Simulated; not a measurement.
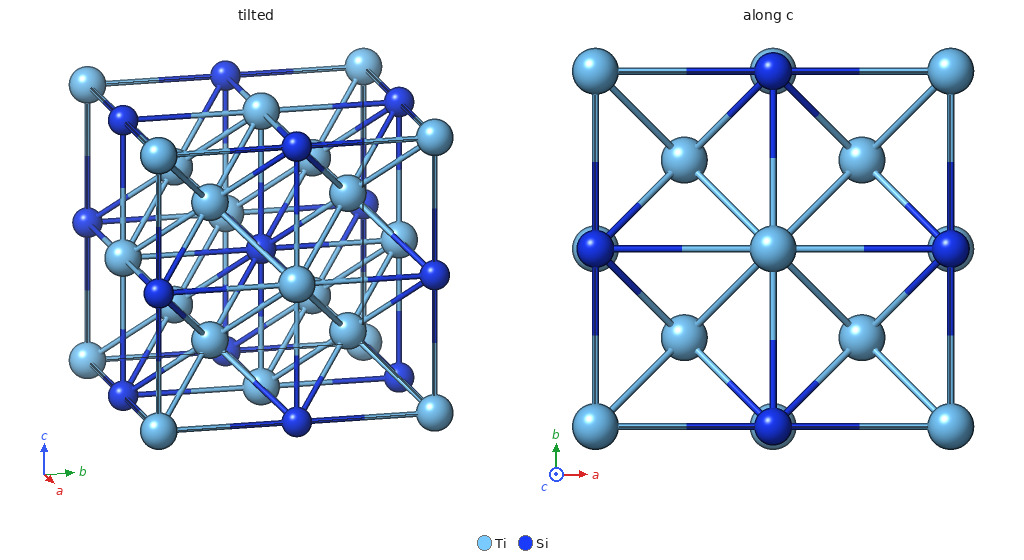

Crystal structure, ball-and-stick style, seen slightly off an axis and along the c axis. The frame is the conventional unit cell; atoms at its boundary are shown with their periodic copies. Cell: a = 6.289 Å, b = 6.289 Å, c = 6.289 Å, α = 90.00°, β = 90.00°, γ = 90.00°.

Summary of the structure:

- The structure is one of Ti3Si.
- It is face-centred cubic, space group Fm-3m (No. 225).
- In terms of structure types, this is D0₃ (BiF₃ or Fe₃Al type).
- Cell content 12 Ti, 4 Si; Z = 4.
- Each Si is bonded to 14 Ti at about 2.7 to 3.1 Å. Ti takes two kinds of site: 8c with four Ti and four Si in a cubic arrangement (about 2.7 Å to Ti, 2.7 Å to Si); 4a with eight Ti and six Si (about 2.7 Å to Ti, 3.1 Å to Si). Some metal-metal contacts may not be counted.
- The bonds build a three-dimensional framework.

The initial geometry was a structure listed in the Materials Project. Earlier steps of the study may have refined or changed the cell and positions. It went into a calculation with the program.

At this level of theory the cell isn't at rest (stretched, at -5 GPa), so its distances can differ from those at equilibrium, the more so the softer the solid.

Cost: a run of the PBEsol single point behind this (4 atoms in its input) took 4.6 s of wall time on one thread of Intel Xeon Platinum 8488C (Sapphire Rapids), with a peak memory of 0.42 GiB. Launch command: `dft run input.yaml --threads 1 --pin off --max-ram 2560MiB --backend cpu --events-out ev --progress --plain --runs-dir out`. The host was shared, and the program was a development build.
